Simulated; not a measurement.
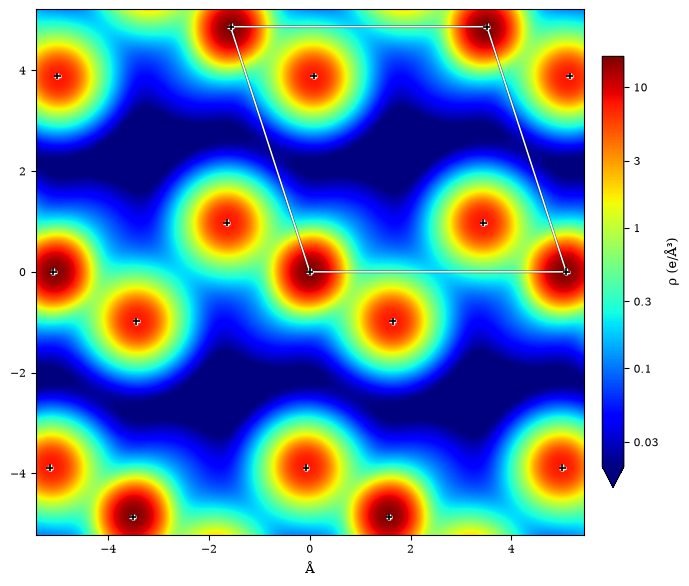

The valence pseudo-density on a plane through atoms (crosses mark nuclei in the plane).

The calculation used Kohn-Sham DFT of a periodic cell, exchange-only PBE, built-in PAW.

Candidates:
A. VO2, a = 5.09 Å, b = 3.11 Å, c = 5.11 Å, α = 90.00°, β = 107.92°, γ = 90.00°. Space group C2/m; a structure from a database of computed crystals, not necessarily the ambient phase; spin-polarised.
B. BeTe, a = 5.58 Å, b = 5.58 Å, c = 5.58 Å, α = 90.00°, β = 90.00°, γ = 90.00°. Space group F-43m; computed pressure about 11 GPa in this cell.

Which system is this?

Answer. Candidate A: VO2 on the (010) plane of the conventional cell, which holds V and O. V–O (1.92 Å): the density is about 0.8 e/Å³ at the midpoint.

Cost: of two timed runs behind this (inputs of 2 to 3 atoms), the shorter took 1.3 s of wall time and the longer 12 s, on 2 threads of Arm Neoverse V1. The hosts were shared with other jobs. The program was a development build.
